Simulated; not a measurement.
System: AlN, space group P6_3mc (No. 186).

Starting cell:
```
CELL_PARAMETERS angstrom
3.11369 0.00000 0.00000
-1.55685 2.69654 0.00000
0.00000 0.00000 4.98342
ATOMIC_POSITIONS crystal
Al 0.33333 0.66667 0.00151
Al 0.66667 0.33333 0.50151
N 0.33333 0.66667 0.38349
N 0.66667 0.33333 0.88349
```

How it was computed, with an electronic-structure code: biaxial strain in the xy plane and strain along z of a crystal, fractional coordinates fixed, by plane-wave density functional theory with PAW datasets, free energies less that of the undisturbed cell, pressure positive in compression. Level: PBEsol, no spin polarisation.

wave cutoff 420 eV; k mesh 12×12×6; occupations Gaussian; smearing width 0.05 eV; k shift (0, 0, 0) (mesh steps); start relaxed.

What does the calculation give for the map of the energy change and pressure over strain zz and strain xx = yy? The grid: strain zz −0.08, −0.04, 0, 0.04, 0.08 ; strain xx = yy −0.08, −0.04, 0, 0.04, 0.08.

At the origin the energy is lower than all eight neighbouring grid points, so a minimum lies at or close to the given structure. The energy change is least, 0 meV/atom, at strain zz of 0 and strain xx = yy of 0, and largest, 480 meV/atom, at strain zz of −0.08 and strain xx = yy of −0.08. Near the origin the softest direction lies along strain zz, turned by about 11° so that strain xx = yy takes the opposite sign; the curvature across the valley is 2.7 times that along it. The pressure is least, −29 GPa, at strain zz of 0.08 and strain xx = yy of 0.08, and largest, 81 GPa, at strain zz of −0.08 and strain xx = yy of −0.08.

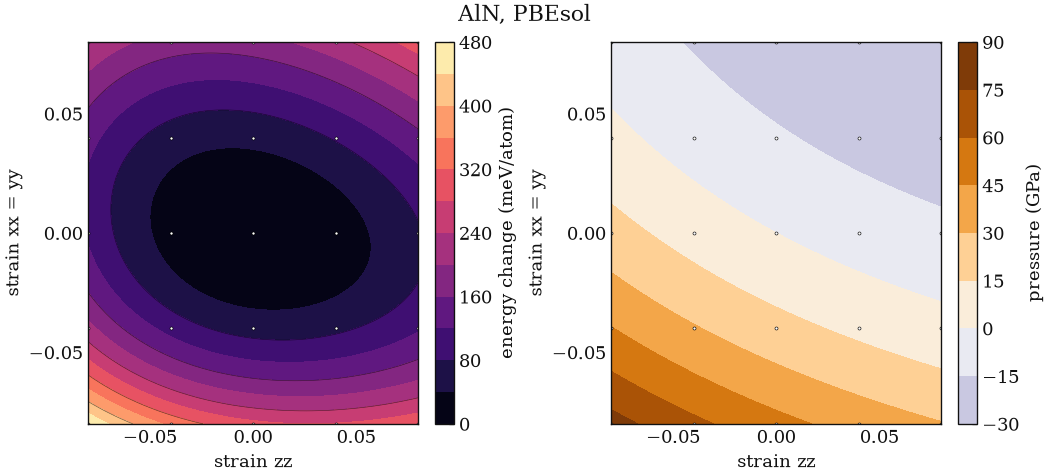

Timing: 25 of the runs behind this (PBEsol single point; inputs of 4 atoms) needed 1.5 to 3.6 s of wall time each (median 2.3 s), on 2 threads of Intel Xeon at 2.7 GHz. Launch command: `dft run input.yaml --threads 2 --pin off --max-ram 5120MiB --backend cpu --events-out ev --progress --plain --runs-dir out`. The hosts were shared, so the times are rough. The program was a development build.
